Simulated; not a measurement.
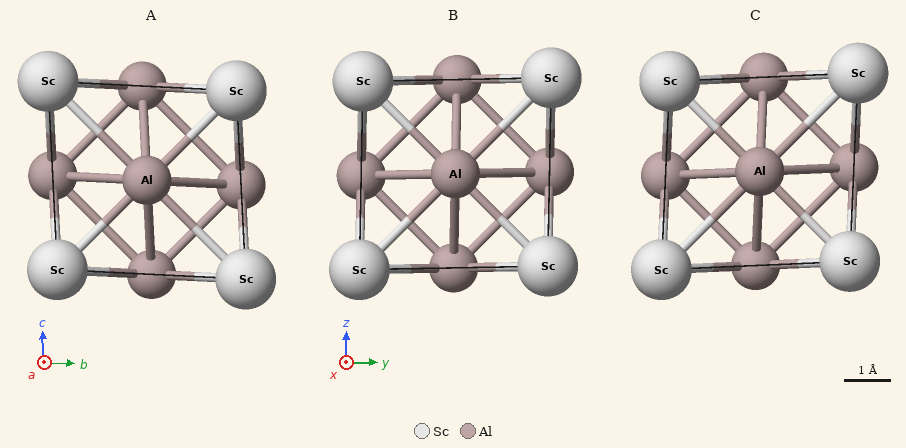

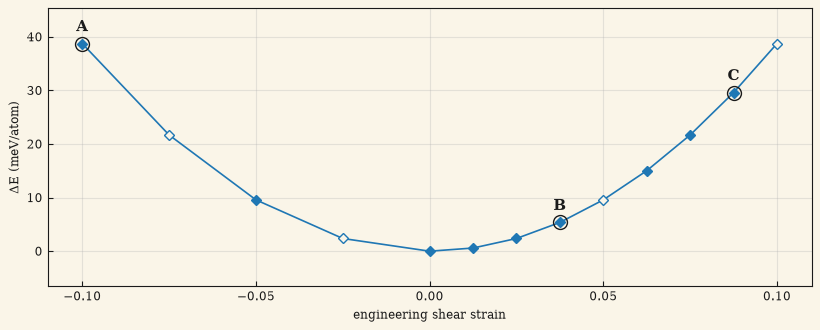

Solid ScAl₃ (Pm-3m): the cell is strained in shear in the yz plane, with the atoms kept at their fractional coordinates. x, y and z are the Cartesian axes of the input. The lettered frames are marked on the plot. Hollow markers are points alike by symmetry, not computed again. The picture is a ball-and-stick view of the cell of the calculation, seen along the a axis.

All numbers below come from an electronic-structure code, DFT PBE, scalar-relativistic, plane waves, PAW. Set-up: plane-wave cutoff 420 eV; k-point mesh 12 × 12 × 12; occupations gaussian; smearing width 0.15 eV; no spin polarisation. Energies (free energies at the smearing named) are counted from the relaxed crystal.

Describe the profile.

Answer. Of the computed points the lowest is at the strain 0.00, 0.0 meV/atom. The curvature at zero strain, (1/V) d²E/dε², is about 70 GPa; it is C₄₄ with clamped ions. The distortion takes the space group from Pm-3m to Cmmm. At the strain −0.10 the cell of the drawing goes b 4.105 → 4.110 Å, c 4.105 → 4.110 Å, α 90.0° → 95.7°.

Time and hardware: 9 of the runs behind this (PBE single point; inputs of 4 atoms) needed 4.2 to 14 s of wall time each (median 14 s), on one thread of Arm Neoverse V2. The hosts were shared, so the times are rough. The program was a development build.
